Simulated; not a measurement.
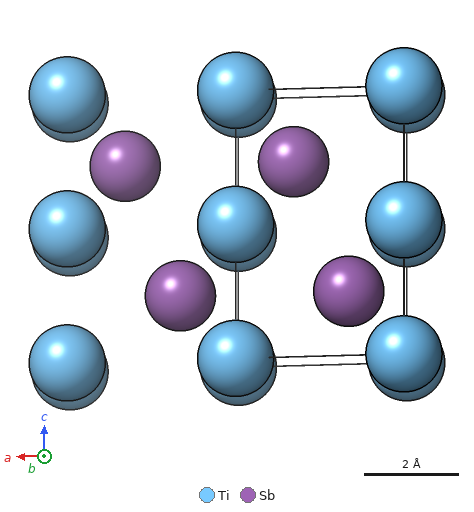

Solid TiSb (a generated structure, set up in P6_3/mmc), before the relaxation. The picture is a spheres-only view of the cell of the calculation, repeated 2 × 1 × 1 with one cell outlined, seen from a free direction.

Case: Mn → Ti on all its sites, cell and atoms relaxed.

The calculation used an electronic-structure code, DFT PBEsol, scalar-relativistic, plane waves, PAW.

Input file:
```yaml
crystal:
  lattice:
    - [4.1920376427, 0.0, 0.0]
    - [-2.0960188213, 3.6304110922, 0.0]
    - [0.0, 0.0, 5.7383792271]
  atoms:
    - { symbol: Ti, position: [0.0, 0.0, 0.0] }
    - { symbol: Ti, position: [0.0, 0.0, 0.5] }
    - { symbol: Sb, position: [0.3333333333, 0.6666666667, 0.25] }
    - { symbol: Sb, position: [0.6666666667, 0.3333333333, 0.75] }
basis:
  ecutwfc: 420
kpoints:
  mp_grid: { grid: [12, 12, 8] }
hamiltonian:
  xc: pbesol
scf:
  occupations: { method: gaussian, width: 0.1 }
output:
  forces: true
  stress: true
  eigenvalues: true
relax:
  adjacent_minimum: "off"
  f_tol: 0.01
  max_steps: 60
  cell: { stress_tol: 0.1 }
```

Launched with:
```bash
dft run input.yaml --threads 1 --pin off --max-ram 2560MiB --backend cpu --events-out ev --progress --plain --runs-dir out
```

Predict the outcome.

Over 4 accepted moves (5 points after the start) the energy falls by 44.0 meV per atom. All forces vanish by symmetry, so only the cell relaxes. The pressure goes from −1.11 to 0.04 GPa. At 1 point the geometry stayed and the basis and grid were re-selected for the new cell (energy shift of 0.1 meV per atom at most each time). No atom moves by more than 0.005 Å relative to the cell. The drawn cell changes as follows: a = b 4.192 → 3.988 Å (−4.9 %), c 5.738 → 6.185 Å (+7.8 %); the volume changes by −2.4 %. Among the contacts that change: Ti1–Ti2 2.869 → 3.093 Å, Ti1–Sb3 2.814 → 2.774 Å. Bond angles that change, for instance: Ti1–Sb3–Ti2 61.3° → 67.8°, Ti1–Sb3–Ti1 96.3° → 91.9°. The space group stays P6_3/mmc (No. 194).

The end point in the same view:

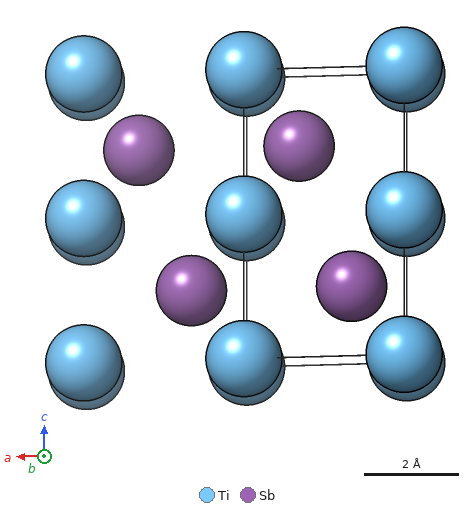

Time and hardware: the PBEsol cell relaxation behind this (4 atoms in its input) needed 41 s on one thread of Intel Xeon 6975P-C (Granite Rapids), with a peak memory of 0.56 GiB. The host was shared with other jobs. The program was a development build.
